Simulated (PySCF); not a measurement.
# W: converge calculation

- system: W (Fm-3m, 1 atom in the cell)
- method: Kohn-Sham DFT of a periodic cell in Gaussian orbitals, PBE, DZVP-MOLOPT-SR/GTH-PBE, no spin polarisation (PySCF 2.14.0)

The structure derives from an entry of the Crystallography Open Database. It belongs to a series of runs on one base structure; here: density cutoff = 140.

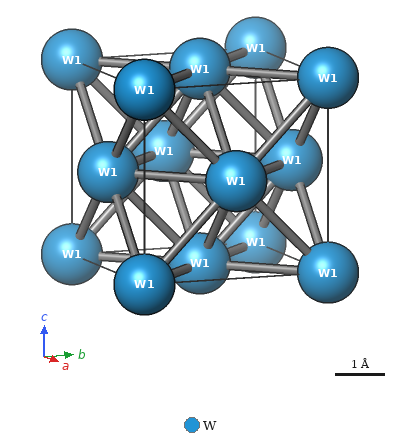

Figure 1. The input geometry (ball-and-stick view of the cell 4 times as large as that of the calculation, set on its symmetry axes, seen slightly off an axis; atoms are numbered from 1 in the order of the input). An atom can appear more than once, as a periodic image. Near neighbours in the periodic cell (some may lie outside the picture): W has 12 W at 2.87 Å.

### Input
```python
import json
import numpy as np
from pyscf.pbc import gto, scf, dft, df

cell = gto.Cell()
cell.basis = 'DZVP-MOLOPT-SR-GTH-q14'
cell.pseudo = 'GTH-PBE-q14'
cell.fromfile('POSCAR', format='poscar')
cell.ke_cutoff = 140  # hartree
cell.exp_to_discard = 0.02
cell.precision = 1e-08
cell.space_group_symmetry = True
cell.symmorphic = False
cell.max_memory = 2940  # MB
cell.verbose = 4
cell.build()

res = {}
kpts = cell.make_kpts([4, 4, 4], space_group_symmetry=True, time_reversal_symmetry=True)
cell.space_group_symmetry = False  # the mesh holds the operations; no search on the supercells of the integral code
mf = dft.KRKS(cell, kpts, xc='pbe')
mf = mf.multigrid_numint()
mf = mf.smearing(sigma=0.00183747, method='fermi')  # hartree
mf.conv_tol = 1e-07
mf.max_cycle = 60

mf.kernel()
res.update(converged=bool(mf.converged), e_tot=mf.e_tot, nelec=cell.nelectron, nao=cell.nao, mesh=list(map(int, cell.mesh)), a=cell.lattice_vectors().tolist(), coords=cell.atom_coords().tolist(),
           mo_energy=[np.real(x).tolist() for x in mf.mo_energy], mo_occ=[np.real(x).tolist() for x in mf.mo_occ])
res.update(e_free=mf.e_free, e_zero=mf.e_zero)
res.update(kpts=kpts.kpts_scaled_ibz.tolist(), weights=kpts.weights_ibz.tolist())
res['parts'] = {k: float(np.real(v)) for k, v in mf.scf_summary.items() if np.isscalar(v)}
json.dump(res, open('results.json', 'w'))
if not mf.converged:
    raise SystemExit('SCF not converged')

print('levels (eV)')
for i, kp in enumerate(res['kpts'][:40]):
    print('k %7.4f %7.4f %7.4f  ' % tuple(kp), ' '.join('%.3f' % (x * 27.211386) for x in res['mo_energy'][i][:12]))

mf = mf.to_khf()  # unfold to the whole mesh
kpts = mf.kpts
# Mulliken populations
dm, s = np.asarray(mf.make_rdm1()), np.asarray(mf.get_ovlp())
sites = cell.aoslice_by_atom()[:, 2:]
tot = np.einsum('kij,kji->i', dm, s).real / len(kpts)
res['mulliken'] = [cell.atom_charge(i) - tot[a0:a1].sum() for i, (a0, a1) in enumerate(sites)]
print('Mulliken charges', np.round(res['mulliken'], 5))
res['meta_lowdin'] = mf.mulliken_meta()[1].tolist()
res['done'] = True
json.dump(res, open('results.json', 'w'))
```

### File POSCAR
```
W
1.0
    0.0000000000      2.0300000000      2.0300000000
    2.0300000000      0.0000000000      2.0300000000
    2.0300000000      2.0300000000      0.0000000000
W
1
Direct
    0.0000000000      0.0000000000      0.0000000000
```

Hardware: 2 threads of Arm Neoverse V1, 24 GiB of memory available, shared host.

Run as:
```bash
OMP_NUM_THREADS=2 python -u run.py > log
```

### Log
```
Discarded 0 diffused primitive functions, 0 contracted functions
time reversal: False
k-points in IBZ                         weights
  0:  0.000000,  0.000000,  0.000000    1/64
  1:  0.500000,  0.500000,  0.000000    3/64
  2:  0.500000,  0.500000,  0.500000    4/64
  3:  0.750000,  0.500000,  0.250000    6/64
  4:  0.750000,  0.750000,  0.000000    6/64
  5:  0.750000,  0.750000,  0.250000    24/64
  6:  0.750000,  0.750000,  0.500000    12/64
  7:  0.750000,  0.750000,  0.750000    8/64

******** <class 'pyscf.pbc.scf.smearing.SmearingKsymAdaptedKRKS'> ********
method = SmearingKsymAdaptedKRKS
initial guess = minao
damping factor = 0
level_shift factor = 0
DIIS = <class 'pyscf.scf.diis.CDIIS'>
diis_start_cycle = 1
diis_space = 8
diis_damp = 0
SCF conv_tol = 1e-07
SCF conv_tol_grad = None
SCF max_cycles = 60
direct_scf = True
direct_scf_tol = 1e-13

******** PBC SCF flags ********
N kpts (BZ) = 64
N kpts (IBZ) = 8
Exchange divergence treatment (exxdiv) = ewald
    madelung (= occupied orbital energy shift) = 0.14939683034682794
    Total energy shift due to Ewald probe charge = -1/2 * Nelec*madelung = -1.04577781243
DF object = <pyscf.pbc.df.fft.FFTDF object>
XC functionals = pbe
small_rho_cutoff = 0
Uniform grid, mesh = [31 31 31]
Set gradient conv threshold to 0.000316228
nelec by numeric integration = 14.000001500357984
init E= -67.8109248763454
    sigma = 0.00183747  Optimized mu = 0.83709158166  entropy = 0.332418039383
nelec by numeric integration = 13.999999999999948
    Total E(T) = -68.1680124665175  Free energy = -68.1686232746923  E0 = -68.1683178706049
cycle= 1 E= -68.1680124665175  delta_E= -0.357  |g|= 1.07  |ddm|= 11.4
    sigma = 0.00183747  Optimized mu = 0.725669423284  entropy = 0.181766227949
nelec by numeric integration = 13.999999999999984
    Total E(T) = -68.2025433826269  Free energy = -68.2028773726177  E0 = -68.2027103776223
cycle= 2 E= -68.2025433826269  delta_E= -0.0345  |g|= 0.699  |ddm|= 9.79
    sigma = 0.00183747  Optimized mu = 0.766095230044  entropy = 0.400699552067
nelec by numeric integration = 13.999999999999973
    Total E(T) = -68.2325527310027  Free energy = -68.2332890044086  E0 = -68.2329208677056
cycle= 3 E= -68.2325527310027  delta_E= -0.03  |g|= 0.00312  |ddm|= 3.72
    sigma = 0.00183747  Optimized mu = 0.766075848042  entropy = 0.399428149138
nelec by numeric integration = 13.999999999999979
    Total E(T) = -68.2325564985334  Free energy = -68.2332904357746  E0 = -68.232923467154
cycle= 4 E= -68.2325564985334  delta_E= -3.77e-06  |g|= 0.0011  |ddm|= 0.0542
    sigma = 0.00183747  Optimized mu = 0.765992972907  entropy = 0.399580620641
nelec by numeric integration = 13.99999999999997
    Total E(T) = -68.2325563026268  Free energy = -68.2332905200298  E0 = -68.2329234113283
cycle= 5 E= -68.2325563026268  delta_E= 1.96e-07  |g|= 2.43e-05  |ddm|= 0.00746
    sigma = 0.00183747  Optimized mu = 0.765991291234  entropy = 0.399582947462
nelec by numeric integration = 13.999999999999979
    Total E(T) = -68.2325562983882  Free energy = -68.2332905200667  E0 = -68.2329234092274
cycle= 6 E= -68.2325562983882  delta_E= 4.24e-09  |g|= 8.43e-08  |ddm|= 0.000148
    sigma = 0.00183747  Optimized mu = 0.765991292851  entropy = 0.399582977224
```

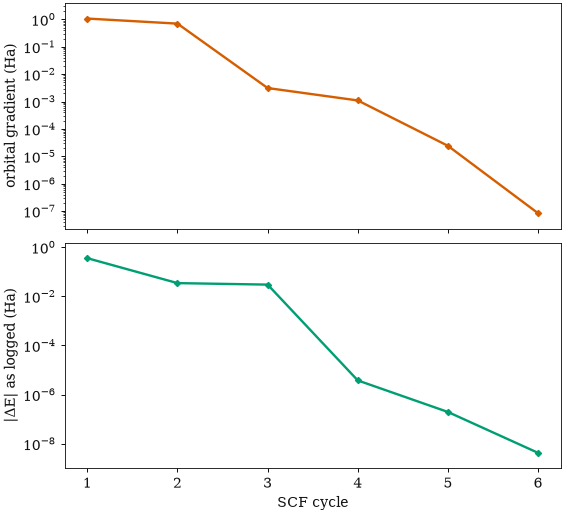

Figure 2. Convergence of the self-consistent field: orbital gradient and size of the energy change against the SCF cycle. The residual falls at every step.

```
nelec by numeric integration = 13.999999999999972
    Total E(T) = -68.2325562983336  Free energy = -68.2332905200668  E0 = -68.2329234092002
Extra cycle  E= -68.2325562983336  delta_E= 5.46e-11  |g|= 2.23e-08  |ddm|= 1.05e-06
converged SCF energy = -68.2325562983336
levels (eV)
k  0.0000  0.0000  0.0000   -52.661 -16.822 -16.822 -16.822 11.978 20.378 20.378 20.378 23.431 23.431 34.912 40.606
k  0.5000  0.5000  0.0000   -52.529 -17.825 -17.211 -17.211 15.495 16.486 23.807 25.792 26.549 26.549 33.143 33.143
k  0.5000  0.5000  0.5000   -52.562 -17.892 -16.967 -16.967 15.376 20.161 20.161 21.412 25.840 25.840 30.978 35.368
k  0.7500  0.5000  0.2500   -52.529 -17.525 -17.525 -17.225 17.204 18.893 18.893 22.140 26.555 31.014 31.492 31.492
k  0.7500  0.7500  0.0000   -52.595 -17.350 -17.019 -17.019 14.903 18.050 20.775 22.447 22.447 24.481 40.134 40.134
k  0.7500  0.7500  0.2500   -52.545 -17.711 -17.251 -17.090 16.616 18.014 19.921 22.304 26.037 27.569 30.750 37.232
k  0.7500  0.7500  0.5000   -52.562 -17.595 -17.276 -16.968 16.839 18.830 19.071 21.763 23.107 27.344 33.622 37.043
k  0.7500  0.7500  0.7500   -52.612 -17.374 -16.895 -16.895 14.171 19.344 20.801 20.801 23.500 23.500 35.507 38.600
Mulliken charges [-0.]
 ** Mulliken pop on meta-lowdin orthogonal AOs **
 ** Mulliken pop  **
pop of  0 W 5s            1.99716
pop of  0 W 6s            1.02407
pop of  0 W 7s            0.01107
pop of  0 W 5px           1.99964
pop of  0 W 5py           1.99964
pop of  0 W 5pz           1.99964
pop of  0 W 6px           0.01421
pop of  0 W 6py           0.01421
pop of  0 W 6pz           0.01421
pop of  0 W 5dxy          1.07055
pop of  0 W 5dyz          1.07055
pop of  0 W 5dz^2         0.83171
pop of  0 W 5dxz          1.07055
pop of  0 W 5dx2-y2       0.83171
pop of  0 W 6dxy          0.00771
pop of  0 W 6dyz          0.00771
pop of  0 W 6dz^2         0.00689
pop of  0 W 6dxz          0.00771
pop of  0 W 6dx2-y2       0.00689
pop of  0 W 5f-3          0.00207
pop of  0 W 5f-2          0.00362
pop of  0 W 5f-1          0.00145
pop of  0 W 5f+0          0.00299
pop of  0 W 5f+1          0.00145
pop of  0 W 5f+2          0.00053
pop of  0 W 5f+3          0.00207
 ** Mulliken atomic charges  **
charge of    0W =      0.00000
```

### Summary

| quantity | value |
| --- | --- |
| outcome | converged |
| space group (tolerance 0.01 Å) | Fm-3m (225) |
| electrons treated | 14 |
| free energy | −1856.7224 eV |
| total energy | −1856.7024 eV |
| Fermi energy | 20.844 eV |
| gap on the k-point mesh | none (metallic) |
| wall time | 92 s (CPU time 2.9 min) |
| peak memory | 0.88 GiB |

Points of doubt noted for this run: coarse mesh. Spin–orbit coupling is left out, which matters for W. The k-point mesh may be coarse for a cell of this size, so the results may not be converged.
